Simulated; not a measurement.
# C$_{12}$F: single-point calculation (part 2 of 3)

Continued. System: C$_{12}$F (slab, 13 atoms in the cell). Method: DFT PBE+D3(BJ), scalar-relativistic, plane waves, PAW, PAW set soft_1, spin-polarised; cutoff 420 eV, 6×7×1 k-mesh, Gaussian smearing of 0.05 eV, collinear spins. The structure derives from an entry of the Crystallography Open Database.

Geometry of the input (Å; fractional positions):
```
4.9312  0.0000  0.0000
0.0000  4.0099  0.0000
0.0000  0.0000  21.5014
C  0.2500  0.3777  0.1860
C  0.7500  0.3777  0.1860
C  0.0000  0.4721  0.2140
C  0.5000  0.4721  0.2140
C  0.0000  0.6610  0.2701
C  0.5000  0.6610  0.2701
C  0.2500  0.7504  0.2976
C  0.7500  0.7504  0.2976
C  0.2500  0.9413  0.3569
C  0.7500  0.9413  0.3569
C  0.0000  0.0234  0.3814
C  0.5000  0.0234  0.3814
F  0.2500  0.6901  0.4977
```

What the program printed, continued:
```
SCF iter   1: F=—  HF=-3811.326849 eV  |F-HF|=—  |Δ(HF+E_count)|=         —  Δρ=4.58e-2 (↑2.99e-2 ↓4.58e-2)  dr2=2.28e1  dr2_m=1.12e0  M=0.041 μB ∫|m|=0.159 μB  β_m=0.30  ethr=3.10e-3  p=-0.000 e·Å  D=-3.84e-7 V/Å  ΔV_dip=0.00 eV  dr2_dipole=1.65e0  V_vac-E_F(+/−)=8.77/8.77 eV  ⟨swp⟩=7.6  Hψ=6544  notcnv=0  defer=37
efield: sawtooth ramp at fractional position 0.8219 (placed from the atoms, in the widest stretch of the axis that holds none; the zero of the levels goes with the place), width 0.0400; the density the first Hamiltonian is built on has a dipole p = -0.000 e·Å; the dipole correction subtracts the counter field D = -3.84e-7 V/Å, which shifts the + side's vacuum level by +0.00 eV against the − side's; the planar-averaged density in the ramp window peaks in size at 6.9e-7 e/Å³
preconditioner: auto → LDOS  [metal: Δε(μ)=0.003 eV  Ē_g=13.795 eV  σ=0.050 eV  W_gap=0.03  n_scr=48 (ndim 8)  ℏωp=13.2 eV  f_vac=0.611  D(μ)=20.55/eV (n_scr^D=174)]
spin=Collinear: LDOS preconditioning applied to the charge; magnetization (m = ρ↑ − ρ↓) channel mixes plain (no charge-response kernel on spin).
SCF iter   2: F=—  HF=-3808.210482 eV  |F-HF|=—  |Δ(HF+E_count)|=    3.12e0  Δρ=7.46e-2 (↑2.58e-2 ↓7.46e-2)  dr2=7.51e1  dr2_m=4.43e0  M=2.348 μB ∫|m|=2.739 μB  β_m=1.00  ethr=3.10e-3  p=-0.169 e·Å  D=-7.20e-2 V/Å  ΔV_dip=1.55 eV  dr2_dipole=1.89e1  V_vac-E_F(+/−)=9.74/8.19 eV  ⟨swp⟩=2.4  Hψ=2656  notcnv=0  defer=228  κ⁻¹=1.0e0(r=1)
SCF iter   3: F=—  HF=-3805.464065 eV  |F-HF|=—  |Δ(HF+E_count)|=    2.75e0  Δρ=3.51e-2 (↑3.51e-2 ↓2.72e-2)  dr2=1.41e1  dr2_m=1.84e0  M=0.973 μB ∫|m|=1.547 μB  β_m=0.30  ethr=3.10e-3  p=-0.083 e·Å  D=-3.54e-2 V/Å  ΔV_dip=0.76 eV  dr2_dipole=2.79e0  V_vac-E_F(+/−)=9.00/8.24 eV  ⟨swp⟩=2.0  Hψ=2629  notcnv=0  defer=230  κ⁻¹=5.1e-3(r=2)
SCF iter   4: F=—  HF=-3805.075199 eV  |F-HF|=—  |Δ(HF+E_count)|=   3.89e-1  Δρ=5.46e-2 (↑2.39e-2 ↓5.46e-2)  dr2=1.55e1  dr2_m=5.44e0  M=-0.506 μB ∫|m|=0.769 μB  β_m=0.30  ethr=3.10e-3  p=-0.067 e·Å  D=-2.83e-2 V/Å  ΔV_dip=0.61 eV  dr2_dipole=5.50e0  V_vac-E_F(+/−)=8.53/7.92 eV  ⟨swp⟩=2.8  Hψ=2397  notcnv=0  defer=234  κ⁻¹=3.9e-3(r=3)
SCF iter   5: F=—  HF=-3805.313065 eV  |F-HF|=—  |Δ(HF+E_count)|=   2.38e-1  Δρ=4.26e-2 (↑1.46e-2 ↓4.26e-2)  dr2=1.69e1  dr2_m=2.72e0  M=-0.897 μB ∫|m|=1.082 μB  β_m=0.30  ethr=3.10e-3  p=-0.122 e·Å  D=-5.21e-2 V/Å  ΔV_dip=1.12 eV  dr2_dipole=6.66e0  V_vac-E_F(+/−)=8.56/7.44 eV  ⟨swp⟩=2.5  Hψ=2550  notcnv=0  defer=232  κ⁻¹=5.6e-5(r=4)
SCF iter   6: F=—  HF=-3804.820167 eV  |F-HF|=—  |Δ(HF+E_count)|=   4.93e-1  Δρ=2.63e-2 (↑1.08e-2 ↓2.63e-2)  dr2=4.92e0  dr2_m=1.10e0  M=-1.144 μB ∫|m|=1.516 μB  β_m=0.30  ethr=3.10e-3  p=-0.238 e·Å  D=-1.01e-1 V/Å  ΔV_dip=2.17 eV  dr2_dipole=1.29e0  V_vac-E_F(+/−)=9.30/7.13 eV  ⟨swp⟩=1.9  Hψ=1583  notcnv=0  defer=232  κ⁻¹=1.0e-5(r=5)
SCF iter   7: F=—  HF=-3804.958864 eV  |F-HF|=—  |Δ(HF+E_count)|=   1.39e-1  Δρ=2.22e-2 (↑1.14e-2 ↓2.22e-2)  dr2=5.48e0  dr2_m=7.58e-1  M=-1.692 μB ∫|m|=1.994 μB  β_m=0.30  ethr=3.10e-3  p=-0.255 e·Å  D=-1.08e-1 V/Å  ΔV_dip=2.33 eV  dr2_dipole=1.82e0  V_vac-E_F(+/−)=9.43/7.10 eV  ⟨swp⟩=1.0  Hψ=1568  notcnv=0  defer=232  κ⁻¹=1.0e-5(r=6)
SCF iter   8: F=—  HF=-3805.041362 eV  |F-HF|=—  |Δ(HF+E_count)|=   8.25e-2  Δρ=1.72e-2 (↑1.19e-2 ↓1.72e-2)  dr2=5.37e0  dr2_m=4.78e-1  M=-2.006 μB ∫|m|=2.336 μB  β_m=0.30  ethr=3.10e-3  p=-0.281 e·Å  D=-1.20e-1 V/Å  ΔV_dip=2.57 eV  dr2_dipole=2.10e0  V_vac-E_F(+/−)=9.55/6.98 eV  ⟨swp⟩=1.0  Hψ=1074  notcnv=0  defer=232  κ⁻¹=9.7e-6(r=7)
SCF iter   9: F=—  HF=-3805.220272 eV  |F-HF|=—  |Δ(HF+E_count)|=   1.79e-1  Δρ=1.66e-2 (↑1.23e-2 ↓1.66e-2)  dr2=7.70e0  dr2_m=3.70e-1  M=-2.272 μB ∫|m|=2.489 μB  β_m=0.30  ethr=3.10e-3  p=-0.285 e·Å  D=-1.21e-1 V/Å  ΔV_dip=2.61 eV  dr2_dipole=3.19e0  V_vac-E_F(+/−)=9.52/6.91 eV  ⟨swp⟩=1.0  Hψ=1399  notcnv=0  defer=232  κ⁻¹=9.6e-6(r=8)
SCF iter  10: F=—  HF=-3805.158689 eV  |F-HF|=—  |Δ(HF+E_count)|=   6.16e-2  Δρ=1.01e-2 (↑1.01e-2 ↓9.42e-3)  dr2=2.80e0  dr2_m=1.76e-1  M=-2.107 μB ∫|m|=2.985 μB  β_m=1.00  ethr=3.10e-3  p=-0.333 e·Å  D=-1.42e-1 V/Å  ΔV_dip=3.05 eV  dr2_dipole=9.12e-1  V_vac-E_F(+/−)=9.67/6.62 eV  ⟨swp⟩=1.3  Hψ=1279  notcnv=0  defer=218  κ⁻¹=2.2e-5(r=8)
SCF iter  11: F=—  HF=-3805.479534 eV  |F-HF|=—  |Δ(HF+E_count)|=   3.21e-1  Δρ=1.45e-2 (↑8.50e-3 ↓1.45e-2)  dr2=4.08e0  dr2_m=1.29e-1  M=-2.368 μB ∫|m|=3.547 μB  β_m=1.00  ethr=3.10e-3  p=-0.322 e·Å  D=-1.37e-1 V/Å  ΔV_dip=2.94 eV  dr2_dipole=1.13e0  V_vac-E_F(+/−)=9.56/6.62 eV  ⟨swp⟩=1.5  Hψ=1455  notcnv=0  defer=228  κ⁻¹=2.3e-5(r=8)
SCF iter  12: F=—  HF=-3805.644908 eV  |F-HF|=—  |Δ(HF+E_count)|=   1.65e-1  Δρ=1.44e-2 (↑1.08e-2 ↓1.44e-2)  dr2=3.99e0  dr2_m=4.16e-2  M=-2.644 μB ∫|m|=3.919 μB  β_m=1.00  ethr=3.10e-3  p=-0.306 e·Å  D=-1.30e-1 V/Å  ΔV_dip=2.80 eV  dr2_dipole=1.19e0  V_vac-E_F(+/−)=9.37/6.57 eV  ⟨swp⟩=1.7  Hψ=1273  notcnv=0  defer=228  κ⁻¹=2.1e-4(r=8)
SCF iter  13: F=—  HF=-3805.797900 eV  |F-HF|=—  |Δ(HF+E_count)|=   1.53e-1  Δρ=1.85e-2 (↑1.30e-2 ↓1.85e-2)  dr2=4.12e0  dr2_m=9.46e-2  M=-2.912 μB ∫|m|=4.478 μB  β_m=1.00  ethr=3.10e-3  p=-0.296 e·Å  D=-1.26e-1 V/Å  ΔV_dip=2.71 eV  dr2_dipole=7.59e-1  V_vac-E_F(+/−)=9.23/6.52 eV  ⟨swp⟩=1.2  Hψ=1421  notcnv=0  defer=229  κ⁻¹=1.6e-4(r=8)
SCF iter  14: F=—  HF=-3805.869406 eV  |F-HF|=—  |Δ(HF+E_count)|=   7.15e-2  Δρ=2.00e-2 (↑1.47e-2 ↓2.00e-2)  dr2=3.90e0  dr2_m=9.28e-2  M=-3.108 μB ∫|m|=4.978 μB  β_m=1.00  ethr=3.10e-3  p=-0.329 e·Å  D=-1.40e-1 V/Å  ΔV_dip=3.01 eV  dr2_dipole=2.73e-1  V_vac-E_F(+/−)=9.20/6.19 eV  ⟨swp⟩=1.5  Hψ=1110  notcnv=0  defer=229  κ⁻¹=2.9e-4(r=8)
SCF iter  15: F=—  HF=-3806.024979 eV  |F-HF|=—  |Δ(HF+E_count)|=   1.56e-1  Δρ=1.92e-2 (↑1.68e-2 ↓1.92e-2)  dr2=3.44e0  dr2_m=4.61e-2  M=-3.357 μB ∫|m|=5.376 μB  β_m=1.20  ethr=3.10e-3  p=-0.332 e·Å  D=-1.41e-1 V/Å  ΔV_dip=3.04 eV  dr2_dipole=5.70e-2  V_vac-E_F(+/−)=9.17/6.13 eV  ⟨swp⟩=1.7  Hψ=1611  notcnv=0  defer=225
Mixer restart at iter 15: flushing history
spin-set hold released at iteration 15 (site moments' squared step at or under half its running peak, from the soft ceiling on): the magnetisation degrees of freedom join the quasi-Newton model from the next iteration; the mixer history was flushed
SCF iter  16: F=—  HF=-3806.127818 eV  |F-HF|=—  |Δ(HF+E_count)|=   1.03e-1  Δρ=3.49e-2 (↑1.18e-2 ↓3.49e-2)  dr2=1.09e1  dr2_m=1.70e0  M=-4.061 μB ∫|m|=4.472 μB  β_m=0.17  ethr=3.10e-3  p=-0.294 e·Å  D=-1.25e-1 V/Å  ΔV_dip=2.69 eV  dr2_dipole=3.50e0  V_vac-E_F(+/−)=8.89/6.20 eV  ⟨swp⟩=2.2  Hψ=1429  notcnv=0  defer=223  recentre
density mixer auto → msr1: a metal under ldos (density of states about μ 0.55 of a free-electron gas's, 48 screened modes)
SCF iter  17: F=—  HF=-3805.801431 eV  |F-HF|=—  |Δ(HF+E_count)|=   3.26e-1  Δρ=1.27e-2 (↑1.27e-2 ↓9.33e-3)  dr2=1.34e0  dr2_m=1.13e-1  M=-3.946 μB ∫|m|=5.419 μB  β_m=0.21  ethr=3.10e-3  p=-0.347 e·Å  D=-1.48e-1 V/Å  ΔV_dip=3.17 eV  dr2_dipole=3.10e-1  V_vac-E_F(+/−)=9.05/5.87 eV  ⟨swp⟩=1.7  Hψ=1671  notcnv=0  defer=223
SCF iter  18: F=—  HF=-3805.771392 eV  |F-HF|=—  |Δ(HF+E_count)|=   3.00e-2  Δρ=9.94e-3 (↑8.68e-3 ↓9.94e-3)  dr2=7.52e-1  dr2_m=2.65e-2  M=-3.997 μB ∫|m|=5.757 μB  β_m=0.45  ethr=2.44e-3  p=-0.394 e·Å  D=-1.68e-1 V/Å  ΔV_dip=3.60 eV  dr2_dipole=1.47e-2  V_vac-E_F(+/−)=9.19/5.58 eV  ⟨swp⟩=1.9  Hψ=1636  notcnv=0  defer=211
SCF iter  19: F=—  HF=-3805.669949 eV  |F-HF|=—  |Δ(HF+E_count)|=   1.01e-1  Δρ=5.86e-3 (↑2.94e-3 ↓5.86e-3)  dr2=2.62e-1  dr2_m=4.21e-2  M=-4.000 μB ∫|m|=5.873 μB  β_m=0.50  ethr=1.37e-3  p=-0.464 e·Å  D=-1.97e-1 V/Å  ΔV_dip=4.24 eV  dr2_dipole=8.48e-6  V_vac-E_F(+/−)=9.36/5.11 eV  ⟨swp⟩=2.8  Hψ=2091  notcnv=0  defer=214
SCF iter  20: F=—  HF=-3805.663300 eV  |F-HF|=—  |Δ(HF+E_count)|=   6.65e-3  Δρ=4.94e-3 (↑2.60e-3 ↓4.94e-3)  dr2=1.62e-1  dr2_m=3.62e-2  M=-4.000 μB ∫|m|=5.870 μB  β_m=0.75  ethr=4.77e-4  p=-0.480 e·Å  D=-2.04e-1 V/Å  ΔV_dip=4.40 eV  dr2_dipole=1.78e-3  V_vac-E_F(+/−)=9.37/4.97 eV  ⟨swp⟩=2.2  Hψ=1612  notcnv=0  defer=211
SCF iter  21: F=—  HF=-3805.677105 eV  |F-HF|=—  |Δ(HF+E_count)|=   1.38e-2  Δρ=1.50e-3 (↑1.14e-3 ↓1.50e-3)  dr2=1.92e-2  dr2_m=3.53e-3  M=-3.999 μB ∫|m|=5.751 μB  β_m=0.67  ethr=2.95e-4  p=-0.493 e·Å  D=-2.10e-1 V/Å  ΔV_dip=4.51 eV  dr2_dipole=1.24e-3  V_vac-E_F(+/−)=9.35/4.84 eV  ⟨swp⟩=2.8  Hψ=1415  notcnv=0  defer=211
SCF iter  22: F=—  HF=-3805.678600 eV  |F-HF|=—  |Δ(HF+E_count)|=   1.50e-3  Δρ=1.42e-3 (↑4.63e-4 ↓1.42e-3)  dr2=6.69e-3  dr2_m=3.03e-3  M=-3.998 μB ∫|m|=5.671 μB  β_m=0.84  ethr=3.50e-5  p=-0.496 e·Å  D=-2.11e-1 V/Å  ΔV_dip=4.54 eV  dr2_dipole=1.21e-5  V_vac-E_F(+/−)=9.35/4.82 eV  ⟨swp⟩=2.4  Hψ=2191  notcnv=0  defer=206
SCF iter  23: F=—  HF=-3805.681330 eV  |F-HF|=—  |Δ(HF+E_count)|=   2.73e-3  Δρ=1.84e-3 (↑2.72e-4 ↓1.84e-3)  dr2=1.93e-2  dr2_m=3.42e-3  M=-3.999 μB ∫|m|=5.615 μB  β_m=0.29  ethr=1.22e-5  p=-0.497 e·Å  D=-2.11e-1 V/Å  ΔV_dip=4.55 eV  dr2_dipole=1.25e-3  V_vac-E_F(+/−)=9.38/4.83 eV  ⟨swp⟩=2.2  Hψ=2042  notcnv=0  defer=206  recentre
SCF iter  24: F=—  HF=-3805.680745 eV  |F-HF|=—  |Δ(HF+E_count)|=   5.85e-4  Δρ=9.33e-4 (↑2.81e-4 ↓9.33e-4)  dr2=3.12e-3  dr2_m=1.17e-3  M=-3.997 μB ∫|m|=5.643 μB  β_m=0.59  ethr=1.22e-5  p=-0.497 e·Å  D=-2.12e-1 V/Å  ΔV_dip=4.55 eV  dr2_dipole=1.13e-4  V_vac-E_F(+/−)=9.37/4.82 eV  ⟨swp⟩=1.9  Hψ=1367  notcnv=0  defer=206
SCF iter  25: F=—  HF=-3805.681676 eV  |F-HF|=—  |Δ(HF+E_count)|=   9.31e-4  Δρ=1.77e-3 (↑1.87e-4 ↓1.77e-3)  dr2=1.36e-2  dr2_m=3.48e-3  M=-3.999 μB ∫|m|=5.691 μB  β_m=0.80  ethr=5.66e-6  p=-0.498 e·Å  D=-2.12e-1 V/Å  ΔV_dip=4.56 eV  dr2_dipole=1.43e-4  V_vac-E_F(+/−)=9.40/4.84 eV  ⟨swp⟩=2.2  Hψ=2074  notcnv=0  defer=204  recentre
SCF iter  26: F=—  HF=-3805.682101 eV  |F-HF|=—  |Δ(HF+E_count)|=   4.24e-4  Δρ=8.60e-4 (↑2.33e-4 ↓8.60e-4)  dr2=3.69e-3  dr2_m=7.55e-4  M=-3.998 μB ∫|m|=5.639 μB  β_m=0.85  ethr=5.66e-6  p=-0.500 e·Å  D=-2.13e-1 V/Å  ΔV_dip=4.58 eV  dr2_dipole=1.06e-4  V_vac-E_F(+/−)=9.39/4.81 eV  ⟨swp⟩=2.1  Hψ=1935  notcnv=0  defer=204
SCF iter  27: F=—  HF=-3805.682662 eV  |F-HF|=—  |Δ(HF+E_count)|=   5.62e-4  Δρ=6.89e-4 (↑1.94e-4 ↓6.89e-4)  dr2=1.75e-3  dr2_m=4.72e-4  M=-3.999 μB ∫|m|=5.648 μB  β_m=0.86  ethr=5.66e-6  p=-0.503 e·Å  D=-2.14e-1 V/Å  ΔV_dip=4.60 eV  dr2_dipole=2.11e-5  V_vac-E_F(+/−)=9.41/4.81 eV  ⟨swp⟩=2.5  Hψ=2277  notcnv=0  defer=204
SCF iter  28: F=—  HF=-3805.682812 eV  |F-HF|=—  |Δ(HF+E_count)|=   1.50e-4  Δρ=4.92e-4 (↑1.33e-4 ↓4.92e-4)  dr2=8.78e-4  dr2_m=2.46e-4  M=-3.999 μB ∫|m|=5.648 μB  β_m=0.51  ethr=3.18e-6  p=-0.501 e·Å  D=-2.13e-1 V/Å  ΔV_dip=4.59 eV  dr2_dipole=1.39e-4  V_vac-E_F(+/−)=9.42/4.83 eV  ⟨swp⟩=2.0  Hψ=1847  notcnv=0  defer=204
SCF iter  29: F=—  HF=-3805.683033 eV  |F-HF|=—  |Δ(HF+E_count)|=   2.21e-4  Δρ=3.49e-4 (↑9.57e-5 ↓3.49e-4)  dr2=3.87e-4  dr2_m=1.42e-4  M=-3.999 μB ∫|m|=5.653 μB  β_m=0.93  ethr=1.60e-6  p=-0.502 e·Å  D=-2.14e-1 V/Å  ΔV_dip=4.60 eV  dr2_dipole=3.03e-5  V_vac-E_F(+/−)=9.42/4.82 eV  ⟨swp⟩=2.5  Hψ=2178  notcnv=0  defer=204
SCF iter  30: F=—  HF=-3805.683245 eV  |F-HF|=—  |Δ(HF+E_count)|=   2.12e-4  Δρ=2.21e-4 (↑7.23e-5 ↓2.21e-4)  dr2=9.71e-5  dr2_m=5.30e-5  M=-3.999 μB ∫|m|=5.656 μB  β_m=0.96  ethr=7.04e-7  p=-0.502 e·Å  D=-2.14e-1 V/Å  ΔV_dip=4.60 eV  dr2_dipole=1.59e-6  V_vac-E_F(+/−)=9.42/4.83 eV  ⟨swp⟩=2.5  Hψ=2143  notcnv=0  defer=204
SCF iter  31: F=—  HF=-3805.683509 eV  |F-HF|=—  |Δ(HF+E_count)|=   2.64e-4  Δρ=4.95e-4 (↑4.96e-5 ↓4.95e-4)  dr2=1.69e-3  dr2_m=2.37e-4  M=-3.999 μB ∫|m|=5.638 μB  β_m=0.96  ethr=1.77e-7  p=-0.502 e·Å  D=-2.14e-1 V/Å  ΔV_dip=4.60 eV  dr2_dipole=2.22e-4  V_vac-E_F(+/−)=9.42/4.83 eV  ⟨swp⟩=2.0  Hψ=2097  notcnv=0  defer=204  recentre
SCF iter  32: F=—  HF=-3805.683480 eV  |F-HF|=—  |Δ(HF+E_count)|=   2.86e-5  Δρ=3.48e-4 (↑2.48e-5 ↓3.48e-4)  dr2=9.22e-4  dr2_m=1.14e-4  M=-3.999 μB ∫|m|=5.640 μB  β_m=0.34  ethr=1.77e-7  p=-0.503 e·Å  D=-2.14e-1 V/Å  ΔV_dip=4.60 eV  dr2_dipole=1.02e-4  V_vac-E_F(+/−)=9.42/4.82 eV  ⟨swp⟩=2.0  Hψ=1780  notcnv=0  defer=204
SCF iter  33: F=—  HF=-3805.683452 eV  |F-HF|=—  |Δ(HF+E_count)|=   2.80e-5  Δρ=1.18e-4 (↑3.81e-5 ↓1.18e-4)  dr2=5.42e-5  dr2_m=1.60e-5  M=-3.999 μB ∫|m|=5.657 μB  β_m=0.76  ethr=1.77e-7  p=-0.503 e·Å  D=-2.14e-1 V/Å  ΔV_dip=4.60 eV  dr2_dipole=8.58e-6  V_vac-E_F(+/−)=9.42/4.82 eV  ⟨swp⟩=2.5  Hψ=1637  notcnv=0  defer=204
SCF iter  34: F=—  HF=-3805.683487 eV  |F-HF|=—  |Δ(HF+E_count)|=   3.49e-5  Δρ=9.43e-5 (↑1.18e-5 ↓9.43e-5)  dr2=6.96e-5  dr2_m=8.83e-6  M=-3.999 μB ∫|m|=5.655 μB  β_m=0.88  ethr=9.85e-8  p=-0.503 e·Å  D=-2.14e-1 V/Å  ΔV_dip=4.61 eV  dr2_dipole=1.13e-5  V_vac-E_F(+/−)=9.43/4.82 eV  ⟨swp⟩=2.5  Hψ=2115  notcnv=0  defer=204
SCF iter  35: F=—  HF=-3805.683487 eV  |F-HF|=—  |Δ(HF+E_count)|=   5.70e-7  Δρ=2.73e-5 (↑1.12e-5 ↓2.73e-5)  dr2=5.50e-6  dr2_m=9.79e-7  M=-3.999 μB ∫|m|=5.650 μB  β_m=0.93  ethr=9.85e-8  p=-0.503 e·Å  D=-2.14e-1 V/Å  ΔV_dip=4.60 eV  dr2_dipole=8.30e-7  V_vac-E_F(+/−)=9.43/4.82 eV  ⟨swp⟩=1.6  Hψ=1548  notcnv=0  defer=204
SCF iter  36: F=—  HF=-3805.683488 eV  |F-HF|=—  |Δ(HF+E_count)|=   3.87e-7  Δρ=2.49e-5 (↑2.63e-6 ↓2.49e-5)  dr2=4.89e-6  dr2_m=5.87e-7  M=-3.999 μB ∫|m|=5.650 μB  β_m=0.97  ethr=1.00e-8  p=-0.503 e·Å  D=-2.14e-1 V/Å  ΔV_dip=4.61 eV  dr2_dipole=6.04e-7  V_vac-E_F(+/−)=9.43/4.82 eV  ⟨swp⟩=2.1  Hψ=1650  notcnv=0  defer=204
SCF iter  37: F=—  HF=-3805.683488 eV  |F-HF|=—  |Δ(HF+E_count)|=   2.44e-8  Δρ=7.94e-6 (↑1.56e-6 ↓7.94e-6)  dr2=5.34e-7  dr2_m=5.71e-8  M=-3.999 μB ∫|m|=5.651 μB  β_m=0.86  ethr=8.90e-9  p=-0.503 e·Å  D=-2.14e-1 V/Å  ΔV_dip=4.61 eV  dr2_dipole=7.13e-8  V_vac-E_F(+/−)=9.43/4.82 eV  ⟨swp⟩=1.5  Hψ=1508  notcnv=0  defer=204
SCF iter  38: F=-3805.683488 eV  HF=-3805.683488 eV  |F-HF|=1.46e-8  |Δ(HF+E_count)|=   1.83e-9  Δρ=1.08e-6 (↑5.22e-7 ↓1.08e-6)  dr2=8.09e-9  dr2_m=1.53e-9  M=-3.999 μB ∫|m|=5.651 μB  ethr=1.82e-10  p=-0.503 e·Å  D=-2.14e-1 V/Å  ΔV_dip=4.61 eV  dr2_dipole=1.03e-10  V_vac-E_F(+/−)=9.43/4.82 eV  ⟨swp⟩=24.6  Hψ=9531  notcnv=0
SCF 1 converged in 38 iterations: F = -3805.683488 eV  dr2 = 8.09e-9
  greatest PAW one-centre occupation: 0.937 electrons in one spin orbital (limit 2), on the F atom at site 12 (counted from 0), in its partial waves of l = 0
```

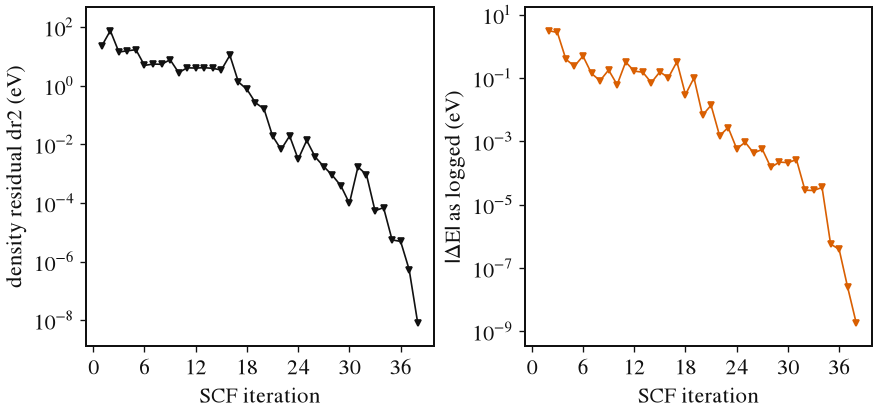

Convergence of the self-consistent field: density residual dr2 and size of the energy change against the SCF iteration. The residual lingers near 4 from about step 6 to 16 before it falls again.

Cost: the PBE+D3(BJ) single point behind this (13 atoms in its input) took 33 s of wall time on 2 threads of Intel Xeon 6975P-C (Granite Rapids), with a peak memory of 0.87 GiB. The command was `dft run input.yaml --threads 2 --pin off --max-ram 6144MiB --backend cpu --events-out ev --progress --plain --runs-dir out`. The host was shared with other jobs. The program was a development build.
